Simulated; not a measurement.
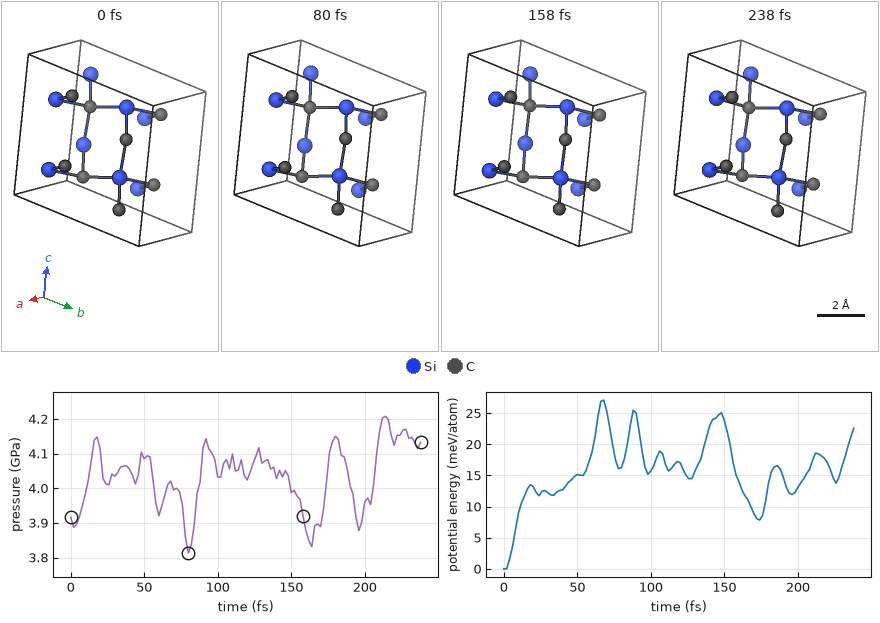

A Born-Oppenheimer molecular dynamics run of a 16-atom cell of SiC (set up in P6_3mc), 238 fs long. Frames and the history of the run. A ball-and-stick model of the simulation cell, seen slightly off an axis. Bonds to atoms that aren't drawn are left out.

Method: DFT PBE, scalar-relativistic, plane waves, PAW. Set-up: plane-wave cutoff 420 eV; k-point mesh 2 × 2 × 2; Fermi-Dirac smearing 0.02 eV; Langevin thermostat (NVT); set temperature 200 K; time step 2 fs; friction 0.05 per fs.

Input file:
```yaml
crystal:
  lattice:
    - [1.5379991032, 2.6638925888, -5.048]
    - [1.5379991032, 2.6638925888, 5.048]
    - [3.0759982064, -5.3277851775, 0.0]
  atoms:
    - { symbol: Si, position: [0.1666666667, 0.1666666667, 0.3333333333] }
    - { symbol: Si, position: [0.1666666667, 0.1666666667, 0.8333333333] }
    - { symbol: Si, position: [0.6666666667, 0.6666666667, 0.3333333333] }
    - { symbol: Si, position: [0.6666666667, 0.6666666667, 0.8333333333] }
    - { symbol: Si, position: [0.0833333333, 0.5833333333, 0.6666666667] }
    - { symbol: Si, position: [0.0833333333, 0.5833333333, 0.1666666667] }
    - { symbol: Si, position: [0.5833333333, 0.0833333333, 0.6666666667] }
    - { symbol: Si, position: [0.5833333333, 0.0833333333, 0.1666666667] }
    - { symbol: C, position: [0.9741666667, 0.3591666667, 0.3333333333] }
    - { symbol: C, position: [0.9741666667, 0.3591666667, 0.8333333333] }
    - { symbol: C, position: [0.4741666667, 0.8591666667, 0.3333333333] }
    - { symbol: C, position: [0.4741666667, 0.8591666667, 0.8333333333] }
    - { symbol: C, position: [0.8908333333, 0.7758333333, 0.6666666667] }
    - { symbol: C, position: [0.8908333333, 0.7758333333, 0.1666666667] }
    - { symbol: C, position: [0.3908333333, 0.2758333333, 0.6666666667] }
    - { symbol: C, position: [0.3908333333, 0.2758333333, 0.1666666667] }
basis:
  ecutwfc: 420
kpoints:
  mp_grid: { grid: [2, 2, 2], shift: [0.5, 0.5, 0.5] }
hamiltonian:
  xc: pbe
scf:
  occupations: { method: fermi_dirac, width: 0.02 }
  lower_state_search: "off"
  convergence: { dr2_threshold: 1.0e-07 }
output:
  forces: true
  stress: true
md:
  timestep: 2.0
  n_steps: 119
  ensemble: nvt_langevin
  temperature: 200.0
  initial_velocities: maxwell_boltzmann
  seed: 37132
  friction: 0.05
```

Command:
```bash
dft run input.yaml --threads 4 --pin off --max-ram 5120MiB --backend cpu --events-out ev --progress --plain --runs-dir out
```

What do the frames and curves show?

Answer. Over the second half the temperature averages 201 K (spread ±43 K). The potential energy in the second half lies on average 16.2 meV per atom above the first frame. The mean pressure there is 4.0 GPa. In the second half of the run the atoms are, in the root-mean-square, this far from where they began (common drift taken out): C 0.06 Å, Si 0.06 Å. That is small against the typical shortest distance between atoms in the first frame, about 1.9 Å: the atoms vibrate about their sites and the arrangement holds.

Time and hardware: the PBE dynamics run behind this (16 atoms in its input) took 2.3 min on 4 threads (processor not recorded). The program was a development build.
